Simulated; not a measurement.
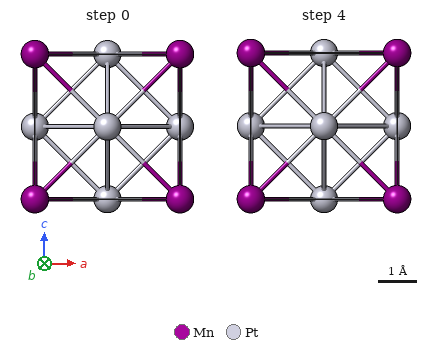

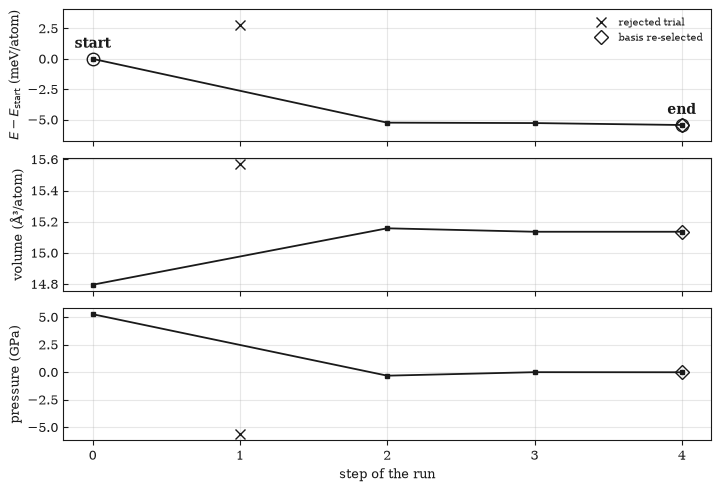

First and last geometry of a relaxation of a crystal of MnPt3 (set up in Pm-3m), with the history of the run. A ball-and-stick model of the cell of the calculation, seen along the b axis.

Case: relaxed functional: PBE.

Computed with DFT PBE, scalar-relativistic, plane waves, PAW. (plane-wave cutoff 420 eV; k-point mesh 12 × 12 × 12; occupations gaussian; smearing width 0.1 eV; collinear spin; cell and atoms relaxed; force threshold 0.01 eV/Å; at most 60 steps)

**Read the history and describe the run.**

It converged. The energy falls by 5.4 meV per atom in 2 accepted moves (4 points after the start). All forces vanish by symmetry, so only the cell relaxes. Pressure: 5.26 GPa at the start and −0.01 GPa at the end. The line search rejected the trial step at point 1 of the run, counted from 0. At 1 point the geometry stayed and the basis and grid were re-selected for the new cell (energy shift of 0.2 meV per atom at most each time). No atom moves by more than 0.005 Å relative to the cell. The drawn cell changes as follows: a = b = c 3.897 → 3.927 Å (+0.8 %); the volume changes by +2.3 %. Among the contacts that change: Mn–Pt 2.756 → 2.777 Å, Pt–Pt 2.756 → 2.777 Å. The space group stays Pm-3m (No. 221). The run took 2.6 min on 1 thread of Arm Neoverse V2 (shared host), peak memory 0.58 GiB.
